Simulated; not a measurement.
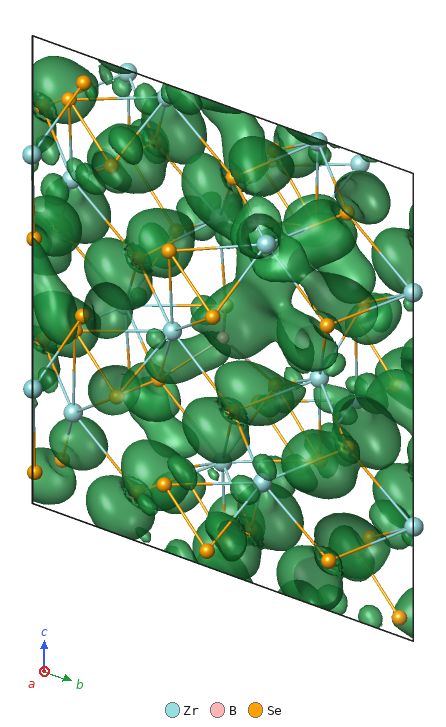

Figure. B on a selenium site in ZrSe3 (64-site supercell, relaxed). Density of the Kohn–Sham states between −0.03 and +0.03 eV from the Fermi level, scaled to one electron: green surface at 0.0015 1/Å³, in the supercell (defect at the centre) seen along the a axis.

Host space group P2_1/m; k mesh 1×1×1 (Γ alone, too coarse to place levels well against the band edges), Gaussian smearing of 0.05 eV; spin-polarised. The B atom has relaxed 1.9 Å away from where it was put; distances are from its end position. The defect started at one place with small seeded moments; other sites and spin states weren't tried.

The calculation used DFT PBE, scalar-relativistic, plane waves, PAW.

In a PAW calculation such maps are meaningful between the atoms, not at the nuclei.

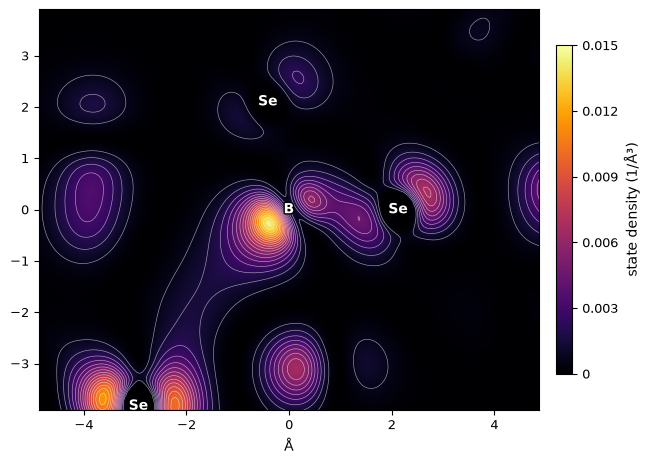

Second picture: a map on a plane through the defect site (centre) and two of its neighbours; periodic copies of the defect may show near the edges.

Question: Describe this state.

Answer: The summed density of these states is spread like a band state of the host: under 10 % of it stands above the even share that like atoms far from the site hold, and under 10 % lies on the four atoms within 2.2 Å of the site, out of 64.
Shares are sums over atomic cells sized by the Bader volumes.
Projected on a minimal set of atomic orbitals, a measure other than the cells, its character is Se 4p (85 %) and Zr 4d (10 %).
The window holds 2 spin-orbitals, partly filled.
The perfect supercell's gap on this k mesh is 0.4 eV (semilocal functionals narrow gaps, and a coarse mesh can miss the band edges).
The defect cell has no gap at its Fermi level, and these states belong to a host band.

Run times: 3.4 min (state densities), 13 s (perfect supercell) and 5.1 min (neutral defect), on 8 threads of Arm Neoverse V2, on a shared host.
